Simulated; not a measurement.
Input of the run:

```yaml
crystal:
  lattice:
    - [2.83, 0.0, 0.0]
    - [0.0, 2.83, 0.0]
    - [0.0, 0.0, 3.66]
  atoms:
    - { symbol: Pt, position: [0.5, 0.5, 0.5] }
    - { symbol: Mn, position: [0.0, 0.0, 0.0], spin: 4.0 }
hamiltonian:
  xc: pbe
  pseudopotentials: { kind: paw }
magnetization:
  spin_polarized: true
kpoints:
  mp_grid: { grid: [9, 9, 7] }
  band_path:
    path:
      - [[0.0, 0.0, 0.0], [0.0, 0.5, 0.0], [0.5, 0.5, 0.0], [0.0, 0.0, 0.0], [0.0, 0.0, 0.5], [0.0, 0.5, 0.5], [0.5, 0.5, 0.5], [0.0, 0.0, 0.5]]
      - [[0.0, 0.5, 0.0], [0.0, 0.5, 0.5]]
      - [[0.5, 0.5, 0.0], [0.5, 0.5, 0.5]]
    npoints: 14
scf:
  occupations: { method: fermi_dirac, width: 0.05 }
  n_extra_bands: 6
output:
  forces: true
  stress: true
  eigenvalues: true
  fatbands: false
  write_density: true
  write_potential: true
  elf: true
  volumetric_format: npy
```

System: MnPt, space group P4/mmm (No. 123), 2 atoms in the cell.

PBE, built-in PAW, collinear spin, ferromagnetic start, no spin-orbit coupling, 9×9×7 k mesh, 420 eV cutoff, Fermi-Dirac smearing of 0.05 eV.

Predict the main features of the band structure. The path is Γ–X–M–Γ–Z–R–A–Z|X–R|M–A.

A metal: bands cross the Fermi level along this path. Bands cross the Fermi level on every line of the path. At Γ the nearest levels lie 0.10 eV below and 0.50 eV above the Fermi level.

The run ends ferromagnetic, with 4.16 μB a cell. Spin-orbit coupling is left out, which matters for Pt. The magnetic state is the one that this start led to; another may lie lower. The cell is at 4 GPa in this functional.

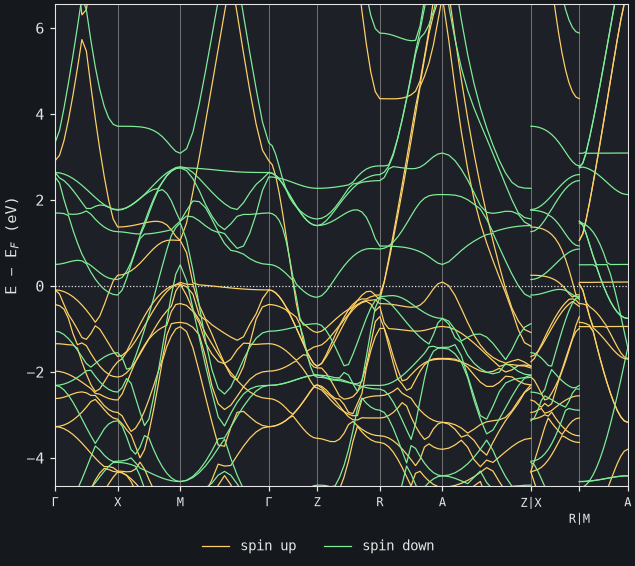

Band structure. Energies are counted from the Fermi level.

A run of the PBE band structure behind this (2 atoms in its input) took 11 s of wall time on one thread of Intel Xeon at 2.3 GHz, with a peak memory of 0.41 GiB. The command was `dft run input.yaml --threads 1 --pin off --max-ram 3584MiB --backend cpu --events-out ev --progress --plain --runs-dir out`. The host was shared with other jobs. The program was a development build.
